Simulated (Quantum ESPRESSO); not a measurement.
# Energy of Sb along an even scaling of the cell

System: Sb (4 atoms in the cell).
Method: Kohn-Sham DFT of a periodic cell, PBEsol, GBRV 1.5 PBEsol, no spin polarisation (Quantum ESPRESSO 7.5).

The 7 runs differ only in the geometry, by an even scaling of the cell at fixed fractional positions. The structure derives from a Materials Project entry.

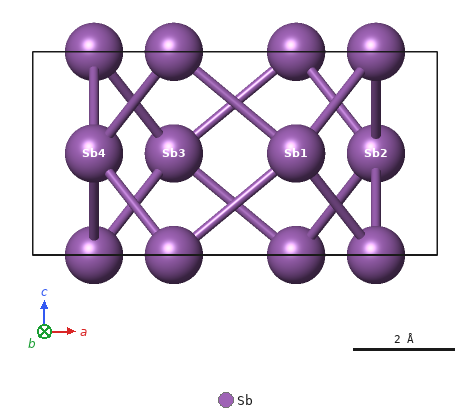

Figure 1. The structure of run 4 (ball-and-stick view of the cell 2 times as large as that of the calculation, set on its symmetry axes, along the b axis; atoms are numbered from 1 in the order of the input). An atom can appear more than once, as a periodic image.

### The input of run 4
```
&CONTROL
  calculation = 'scf'
  prefix = 'pwscf'
  outdir = './tmp'
  pseudo_dir = './pseudo'
  tprnfor = .true.
  tstress = .true.
  disk_io = 'low'
/
&SYSTEM
  ibrav = 0
  celldm(1) = 8
  nat = 4
  ntyp = 1
  ecutwfc = 45
  ecutrho = 360
  nbnd = 40
  occupations = 'smearing'
  smearing = 'fd'
  degauss = 0.00367493
/
&ELECTRONS
  conv_thr = 8d-10
  electron_maxstep = 120
  mixing_beta = 0.5
/
ATOMIC_SPECIES
Sb   121.7600 sb_pbesol_v1.4.uspp.F.UPF
CELL_PARAMETERS alat
 -0.9519520496317   0.9519520496317   0.4784518924066
  0.9519520496317  -0.9519520496317   0.4784518924066
  0.9519520496317   0.9519520496317  -0.4784518924066
ATOMIC_POSITIONS crystal
Sb     0.6512630600    0.1512630600    0.8025261200
Sb     0.1512630600    0.3487369400    0.5000000000
Sb     0.3487369400    0.8487369400    0.1974738800
Sb     0.8487369400    0.6512630600    0.5000000000
K_POINTS automatic
7 7 7 0 0 0
```

### File pp_density.in of run 4
```
&INPUTPP
  prefix = 'pwscf'
  outdir = './tmp'
  filplot = 'density.dat'
  plot_num = 0
/
&PLOT
  nfile = 1
  filepp(1) = 'density.dat'
  iflag = 3
  output_format = 6
  fileout = 'density.cube'
/
```

### File pp_potential.in of run 4
```
&INPUTPP
  prefix = 'pwscf'
  outdir = './tmp'
  filplot = 'potential.dat'
  plot_num = 11
/
&PLOT
  nfile = 1
  filepp(1) = 'potential.dat'
  iflag = 3
  output_format = 6
  fileout = 'potential.cube'
/
```

Command:
```bash
OMP_NUM_THREADS=1 mpirun -n 2 pw.x -nk 2 -in pw.in > pw.out
OMP_NUM_THREADS=1 mpirun -n 1 pp.x -in pp_density.in > pp_density.out
OMP_NUM_THREADS=1 mpirun -n 1 pp.x -in pp_potential.in > pp_potential.out
```

Lattice vectors (Å) and fractional positions of run 4:
```
  -4.030011    4.030011    2.025487
   4.030011   -4.030011    2.025487
   4.030011    4.030011   -2.025487
Sb  0.651263  0.151263  0.802526
Sb  0.151263  0.348737  0.500000
Sb  0.348737  0.848737  0.197474
Sb  0.848737  0.651263  0.500000
```

Run 2 has the same physical settings and fractional positions; its lattice vectors (Å) are:
```
  -3.975544    3.975544    1.998112
   3.975544   -3.975544    1.998112
   3.975544    3.975544   -1.998112
```

### Results, with one run withheld

```csv
run,volume per atom (Å³),"free energy per atom, from the lowest run given (meV)",pressure (GPa)
1,30.922,13.13,2.67
2,31.580,?,?
3,32.238,0.00,0.18
4,32.896,0.55,−0.87
5,33.554,5.20,−1.80
6,34.212,13.46,−2.64
7,34.870,24.97,−3.37
```

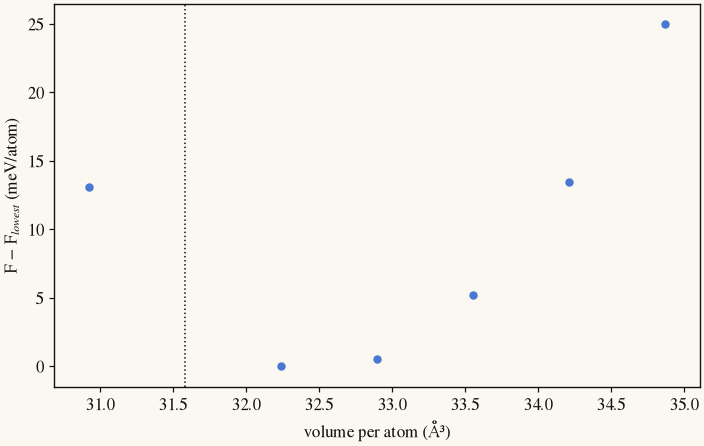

Figure 2. Free energy per atom of the runs given; the dotted line marks run 2.

What should run 2 give?

A cubic polynomial in V^(−2/3) (the Birch–Murnaghan form), fitted to the 6 runs given, misses them by at most 0.01 meV per atom. With x = V^(−2/3) − 0.09706 Å⁻², it reads F = 1.4092 − 2903.9 x + 1.228e+06 x² + 4.1464e+06 x³ (meV per atom). At run 2 it gives 4.00 meV per atom, and the run itself gives 4.00. The slope of the fit gives a pressure −dF/dV of 1.58 GPa there, and the run prints 1.35 GPa. The two needn't agree exactly: the fit is approximate, and the printed stress carries an error of its own. The fit has its minimum at 32.479 Å³ per atom, where V d²F/dV² gives 52.6 GPa. Cell shape and fractional positions are held, so this is the stiffness under even scaling; the relaxed bulk modulus wasn't computed.

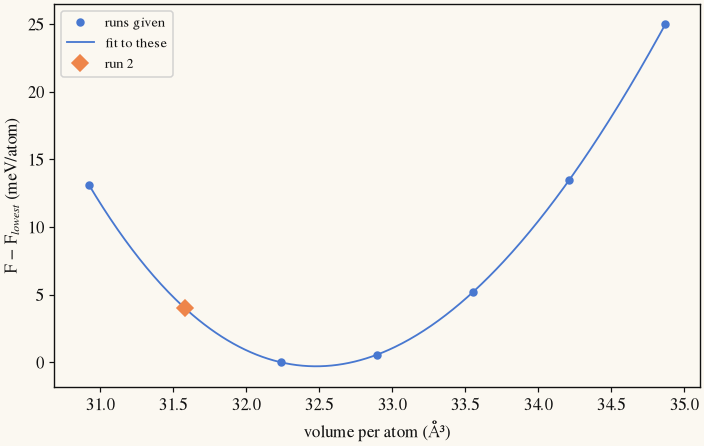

Figure 3. The fit and the withheld run.

### Some lines of the output (run 2)
```
[...]
     total energy              =    -737.46174871 Ry
     total energy              =    -738.31215961 Ry
     total energy              =    -738.32196803 Ry
     total energy              =    -738.32294260 Ry
     total energy              =    -738.32305549 Ry
     total energy              =    -738.32306133 Ry
     total energy              =    -738.32306221 Ry
     total energy              =    -738.32306225 Ry
     total energy              =    -738.32306226 Ry
     the Fermi energy is     9.2615 ev
!    total energy              =    -738.32306226 Ry
     The total energy is F=E-TS. E is the sum of the following terms:
     Computing stress (Cartesian axis) and pressure
          total   stress  (Ry/bohr**3)                   (kbar)     P=       13.51
```

Cost: 7 timed runs behind this (PBEsol single point; inputs of 4 atoms) needed 86 s to 1.8 min of wall time each (median 1.7 min), on 2 MPI ranks of Arm Neoverse V1. The hosts were shared with other jobs.
